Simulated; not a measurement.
Input of the run:

```
crystal:
  lattice:
    - [4.8858810252, 0.0, 0.0]
    - [0.0, 4.8858810252, 0.0]
    - [0.0, 0.0, 4.8858810252]
  atoms:
    - { symbol: Ca, position: [0.5, 0.0, 0.5] }
    - { symbol: Ca, position: [0.0, 0.5, 0.5] }
    - { symbol: Ca, position: [0.5, 0.5, 0.0] }
    - { symbol: Bi, position: [0.0, 0.0, 0.0] }
    - { symbol: "N", position: [0.5, 0.5, 0.5] }
kpoints:
  mp_grid: { grid: [4, 4, 4] }
  band_path:
    path: [[0.0, 0.0, 0.0], [0.0, 0.5, 0.0], [0.5, 0.5, 0.0], [0.5, 0.5, 0.5]]
    npoints: 1
hamiltonian:
  xc: pbe0
scf:
  occupations: { method: fixed }
  n_extra_bands: 5
output:
  forces: true
  stress: true
  eigenvalues: true
```

Run as:
```bash
dft run input.yaml --threads 4 --pin off --max-ram 5529MiB --backend cpu --events-out ev --progress --plain --runs-dir out
```

What will the density of states look like?

There is a gap; over the k points computed it is 1.67 eV (direct among those points). The upper group of valence states starts about 3.9 eV under the valence-band top, with a gap beneath it; it holds about 12 electrons a cell. Within the window shown, the tallest peak of the filled states lies 1.8 eV under the valence-band top, at about 9.3 states per eV and cell.

Spin-orbit coupling is left out, which matters for Bi.

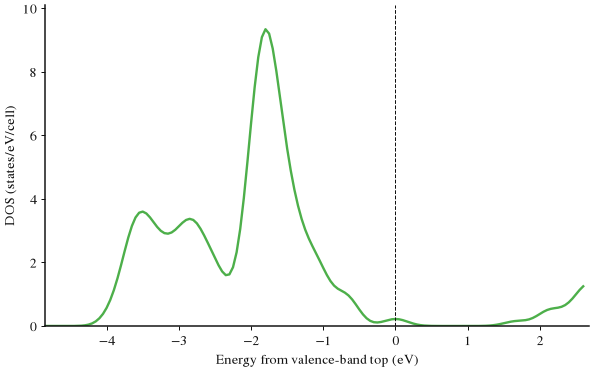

Density of states. Energies are counted from the top of the valence band. The curve is built from the levels of the k mesh with Gaussians 0.4 eV wide, which also blur the band edges.

Time and hardware: the PBE0 single point behind this (5 atoms in its input) took 30 s of wall time on 4 threads of Arm Neoverse V2. The host was shared with other jobs. The program was a development build.
